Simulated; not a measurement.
System: a slab cut from InSe (slab content In₈Se₈), space group R3m (No. 160).

The given structure:
```yaml
crystal:
  lattice:
    - [2.01820, 1.16521, 8.30333]
    - [-2.01820, 1.16521, 8.30333]
    - [0.00000, -2.33041, 8.30333]
  atoms:
    - { symbol: In, position: [0.00005, 0.00005, 0.00005] }
    - { symbol: In, position: [0.11218, 0.11218, 0.11218] }
    - { symbol: Se, position: [0.61514, 0.61514, 0.61514] }
    - { symbol: Se, position: [0.83034, 0.83034, 0.83034] }
```

Input of one of the runs behind the figure:
```
crystal:
  lattice:
    - [4.0363944497, 0.0, 0.0]
    - [0.0, 8.6241541175, 0.0]
    - [0.0, 0.0, 27.3199688879]
  atoms:
    - { symbol: Se, position: [0.0, 0.4718226383, 0.2745244708] }
    - { symbol: Se, position: [0.0, 0.0702783632, 0.3275456357] }
    - { symbol: In, position: [0.5, 0.5785150998, 0.3282753829] }
    - { symbol: In, position: [0.5, 0.8903401359, 0.3559020326] }
    - { symbol: Se, position: [0.5, 0.362294883, 0.3977156363] }
    - { symbol: Se, position: [0.5, 0.9607506079, 0.4507368013] }
    - { symbol: In, position: [0.0, 0.4689873445, 0.4514665484] }
    - { symbol: In, position: [0.0, 0.7808123806, 0.4790931982] }
    - { symbol: Se, position: [0.0, 0.2527671277, 0.5209068018] }
    - { symbol: Se, position: [0.0, 0.8512228526, 0.5739279668] }
    - { symbol: In, position: [0.5, 0.3594595893, 0.574657714] }
    - { symbol: In, position: [0.5, 0.6712846254, 0.6022843637] }
    - { symbol: Se, position: [0.5, 0.1432393724, 0.6440979674] }
    - { symbol: Se, position: [0.5, 0.7416950973, 0.6971191324] }
    - { symbol: In, position: [0.0, 0.249931834, 0.6978488795] }
    - { symbol: In, position: [0.0, 0.5617568701, 0.7254755292] }
basis:
  ecutwfc: 420
kpoints:
  mp_grid: { grid: [9, 4, 1] }
hamiltonian:
  xc: pbe
  dispersion: d3bj
scf:
  occupations: { method: gaussian, width: 0.05 }
output:
  forces: true
  eigenvalues: true
  write_density: true
  write_potential: true
  elf: true
  volumetric_format: npy
relax:
  adjacent_minimum: "off"
  f_tol: 0.02
  max_steps: 60
efield:
  axis: 3
  dipole_correction: true
  ramp_width: 0.04
```

Command:
```bash
dft run input.yaml --threads 2 --pin off --max-ram 5120MiB --backend cpu --events-out ev --progress --plain --runs-dir out
```

Calculation: spacing and rumpling of the atomic planes of a slab cut from the relaxed bulk cell along the Miller plane (conventional indices), bottom to top, after all atoms relax, plane waves with PAW datasets, Γ-centred k mesh. Level: PBE with D3(BJ), no spin polarisation.

- space group in which the indices count: 160
- Miller index h: 0
- Miller index k: 1
- Miller index l: 2
- top plane: In
- bottom plane: Se
- planes: 12
- surface cell: (1, 1)
- slab thickness as cut: 12.32 Å
- vacuum: 15 Å
- surface area: 34.81 Å²
- surface a: 4.036 Å
- surface b: 8.624 Å
- surface angle: 90 °
- slab atoms: 16
- wave cutoff: 420 eV
- k mesh: 9×4×1
- occupations: Gaussian
- smearing width: 0.05 eV
- boundary: dipole corrected

Predict the spacing change of each pair of planes. The cases: 1–2; 2–3; 3–4; 4–5; 5–6; 6–7; 7–8; 8–9; 9–10; 10–11; 11–12.

The least value, −1.008 Å, is that of 11–12, and the largest, 0.203 Å, that of 10–11. In rising order: 11–12 (−1.008), 9–10 (−0.096), 5–6 (−0.045), 8–9 (−0.044), 1–2 (−0.039), 4–5 (0.026), 7–8 (0.026), 2–3 (0.034), 6–7 (0.068), 3–4 (0.079), 10–11 (0.203), in Å. The spacing to next, in Å, is 1.419 for 1–2, 0.799 for 2–3, 1.221 for 3–4, 1.484 for 4–5, 0.720 for 5–6, 1.210 for 6–7, 1.485 for 7–8, 0.721 for 8–9, 1.046 for 9–10, 1.662 for 10–11 and −0.243 for 11–12. The content of the two planes is Se and InSe for 1–2, InSe and In for 2–3, In and Se for 3–4, Se and InSe for 4–5, InSe and In for 5–6, In and Se for 6–7, Se and InSe for 7–8, InSe and In for 8–9, In and Se for 9–10, Se and InSe for 10–11 and InSe and In for 11–12.

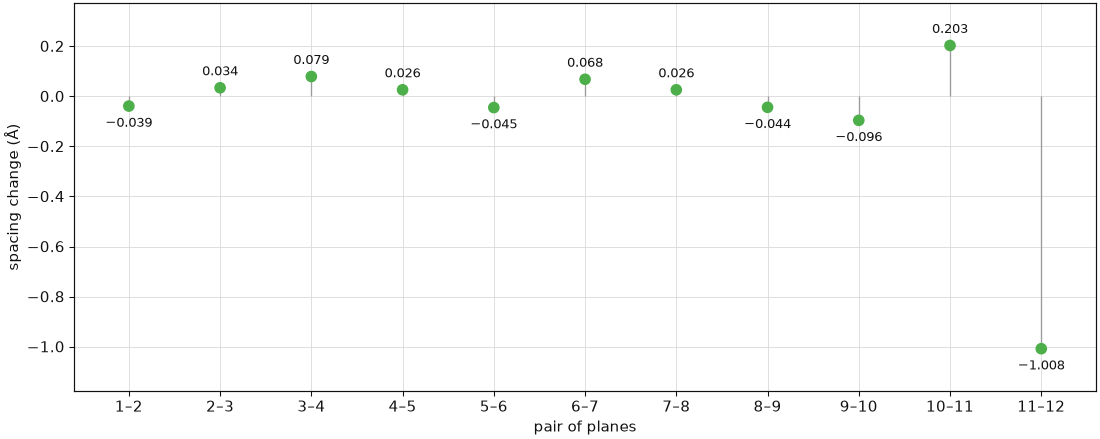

Keep in mind: a crossing between the sampled k points may be missed; polar or open-shell cut of an insulator, not reconstructed; xc potential rough in thin density.

Wall-clock times with 16 atoms in the input, where recorded: PBE+D3(BJ) single point, 73 s; PBE+D3(BJ) relaxation, 30 min. They ran on 2 threads of Intel Xeon 6975P-C (Granite Rapids). The times give a sense of scale, and aren't a controlled comparison. The hosts were shared, and the program was a development build.
